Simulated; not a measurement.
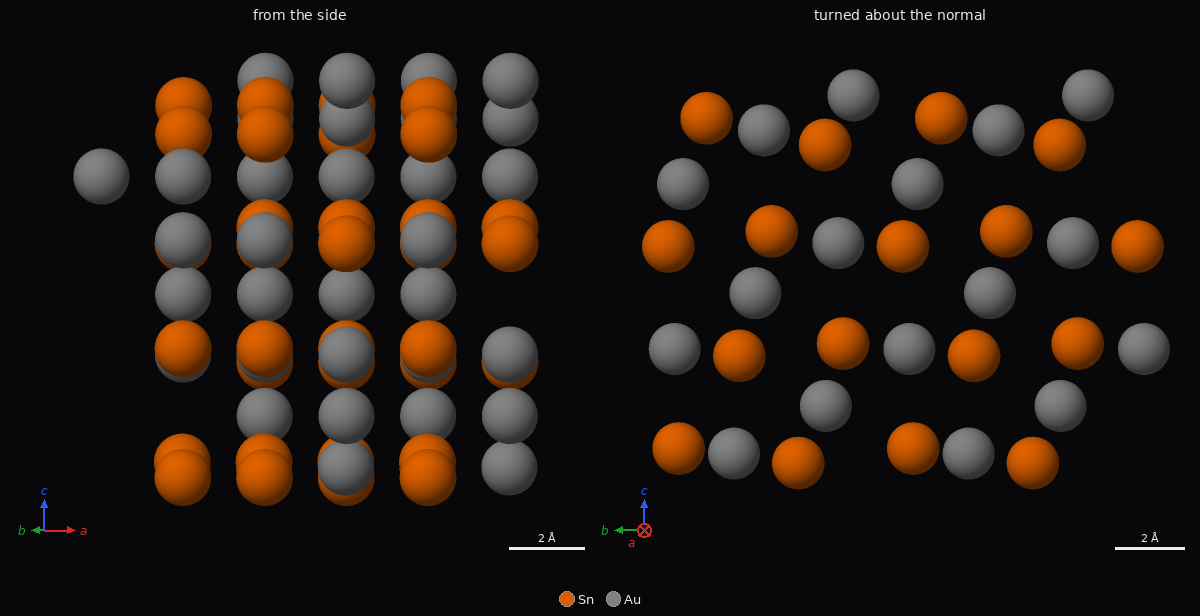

A spheres-only picture of a periodic slab, seen from the side and turned about the normal. The surface normal points up in side views; the vacuum is left out. 2×2 cells are drawn in the plane, with atoms at the edges repeated.

The cell holds 8 Sn, 8 Au. The slab was cut from bulk SnAu (P6_3/mmc).

### How thick is it?

About 11 Å from the lowest to the highest atom.

### Along which plane was the crystal cut?

(1 0 1).

Results below were computed with DFT PBE, scalar-relativistic, plane waves, PAW; the settings were plane waves up to 420 eV, an 8×5×1 grid in reciprocal space, Gaussian smearing of 0.1 eV, no spin polarisation.

### How much energy takes an electron from the Fermi level to the vacuum on each side?

4.52 eV at the top and 4.20 eV at the bottom.

The model was built from a structure as deposited in the Crystallography Open Database, from which, or from its relaxed cell, a slab was cut. The atoms were relaxed in a fixed cell with DFT PBE, scalar-relativistic, plane waves, PAW.

The PBE relaxation behind this (16 atoms in its input) took 12 min (wall time) on 2 threads of Intel Xeon 6975P-C (Granite Rapids), with a peak memory of 2.8 GiB. The host was shared, so the time is rough. The program was a development build.
